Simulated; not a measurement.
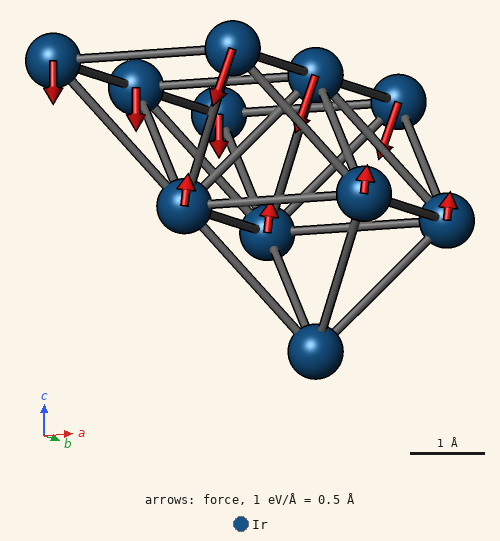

Starting geometry of a slab of composition Ir (cut from the Fm-3m phase) with the computed forces as red arrows. Style: ball-and-stick. Shown: the atoms within 4.2 Å of the atom that moves most (axes of the 1 × 3 repeat of the cell, outlined in the plane, without the vacuum (origin shifted)), from a free direction.

Case: stripe over 3 of 6 cells, two steps. 12 atoms are held fixed.

Level of theory: DFT PBEsol, scalar-relativistic, plane waves, PAW. Settings: plane-wave cutoff 420 eV; k-point mesh 2 × 12 × 1; occupations gaussian; smearing width 0.1 eV; no spin polarisation; dipole correction; atoms relaxed in a fixed cell; force threshold 0.02 eV/Å; at most 45 steps.

What follows when this structure is relaxed?

Answer. It isn't relaxed: the largest force vector, on Ir atoms, is 1.70 eV/Å. The final displacements follow the starting forces only in part (cosine between the two patterns 0.79). Over 4 accepted moves (5 points after the start) the energy falls by 0.518 eV per cell of the calculation. The largest force component left free by the constraints goes from 1.6 to 0.019 eV/Å. 1 step only repeated the SCF at the same geometry. The largest moves, 0.16 Å, are those of Ir atoms. The cell doesn't change. Some distances before and after: Ir–Ir 2.708 → 2.604 Å, Ir–Ir 2.708 → 2.634 Å, Ir–Ir 2.708 → 2.769 Å, Ir–Ir 2.708 → 2.668 Å. The run took 16 min on 4 threads of AMD EPYC 7R43 64-Core Processor (Zen 3), on a shared host, peak memory 5.4 GiB.
